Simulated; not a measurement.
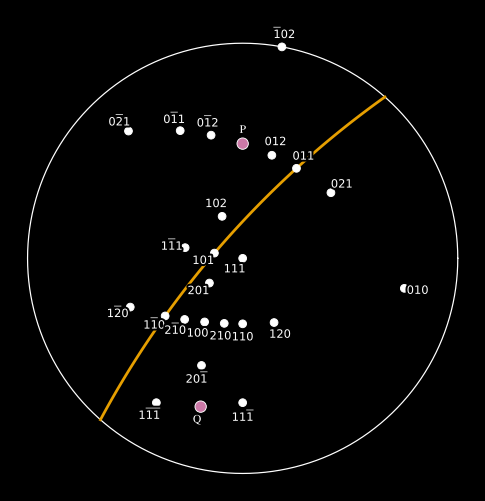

For AlGaN₂, the geometry relaxed with DFT PBE, scalar-relativistic, plane waves, PAW: stereographic projection of plane normals (upper hemisphere) centred on (1 1 1). Geometry calculated from the standardised cell; symmetry tolerance 0.002 Å.

a = 3.164 Å, b = 9.498 Å, c = 4.474 Å, α = 90.00°, β = 90.00°, γ = 90.00°.

Index the poles marked P, Q.

Answer. P is (0 0 1), 56.1° from the centre; Q is (1 0 −1), 71.2° from the centre.

Which zone does the coloured great circle trace?

Answer. The zone [1 1 −1]: its poles satisfy h + k − l = 0.

What is the angle between the normals of (1 −1 1) and (1 −2 0), and what are their d_hkl = 1/|g|?

Answer. 36.8°; d = 2.493 Å and 2.633 Å.

Run time: a run of the PBE cell relaxation behind this needed 25 s of wall time on 4 threads of Intel Xeon 6975P-C (Granite Rapids). Shared host; development build.
